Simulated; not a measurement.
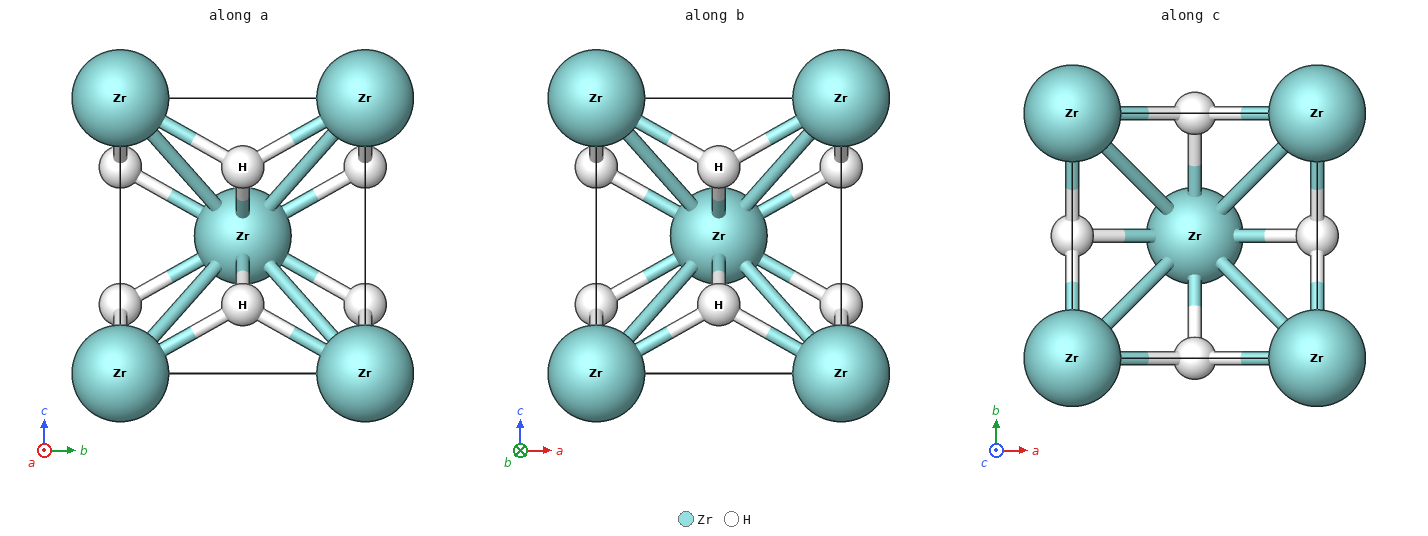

Ball-and-stick representation of a periodic structure, projected along the a axis, along the b axis and along the c axis. Lines trace the edges of the conventional unit cell.

Bonding distances used: H–Zr up to 2.44 Å, Zr–Zr up to 3.22 Å (cut-off distances).

The composition is ZrH2.

### What are the neighbours of Zr?

Eight H and eight Zr. Some metal-metal contacts may not be counted.

### Describe the connectivity.

The bonds build a three-dimensional framework.

The structure comes from a structure as deposited in the Crystallography Open Database. It was relaxed with DFT PBE, scalar-relativistic, plane waves, PAW under a constraint or pressure on the cell, so some stress remains.

At this level of theory the cell isn't at rest (compressed, at 50 GPa), so its distances can differ from those at equilibrium, the more so the softer the solid.

Cost: the run behind this (3 atoms in its input) took 53 s of wall time on one thread (processor not recorded). The program was a development build.
